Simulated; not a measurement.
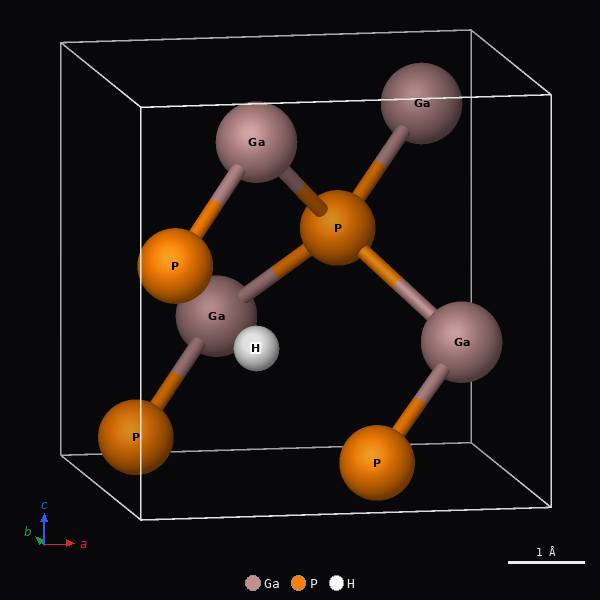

This ball-and-stick model is shown slightly off an axis. The frame is the supercell; atoms at its boundary are shown with their periodic copies. The host is GaP, in a cell of 8 sites, and the cell carries a charge of +1.

Question: What kind of defect was put in?

Answer: An interstitial hydrogen atom. It has no bonds drawn to it.

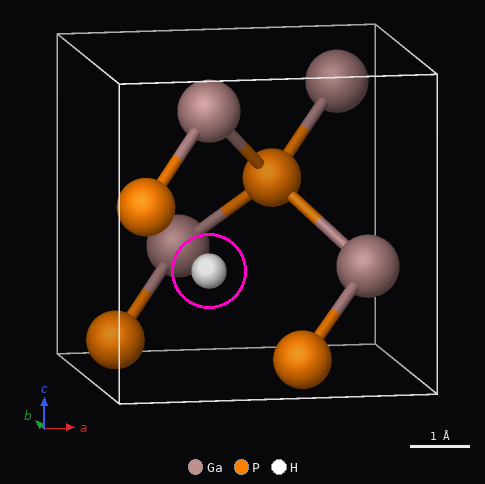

The same cell with a ring at the defect's site.

The atoms were relaxed in the host's cell with DFT PBE, scalar-relativistic, plane waves, PAW.

Run time: a run of the PBE relaxation behind this took 4.4 s (wall time) on 4 threads of Intel Xeon at 2.6 GHz (Ice Lake). Shared machine; development build.
